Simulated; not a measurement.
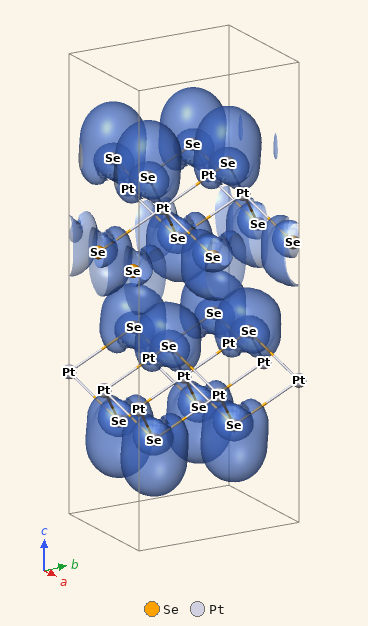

Figure. PtSe$_{2}$ (slab). Isosurface of the ELF at 0.7 (blue), seen slightly off an axis. Only the valence region is drawn (cores and ρ < 0.01 e/Å³ removed). Sticks mark near contacts.

These are results of DFT PBE+D3(BJ), scalar-relativistic, plane waves, PAW, not measurements.

Core electrons are frozen (PAW), and the valence fields are smoothed inside the atomic spheres.

**What do the ELF domains correspond to?**

The ELF exceeds this value in four regions wrapped around Se (the valence shell of each), counted in one cell of 6 atoms. Counts are for one cell; the picture repeats the cell along the surface.

Values along the shortest contacts:
Pt–Se (2.51 Å): the ELF is about 0.50 at the midpoint.

**Does the calculation give a band gap?**

It is gapped, with a Kohn–Sham gap of 0.65 eV on the k-point mesh, an upper bound to the gap of this method.

The PBE+D3(BJ) relaxation behind this (6 atoms in its input) took 4.4 min of wall time on one thread of AMD EPYC 7R43 (Zen 3), with a peak memory of 0.81 GiB. The host was shared with other jobs. The program was a development build.
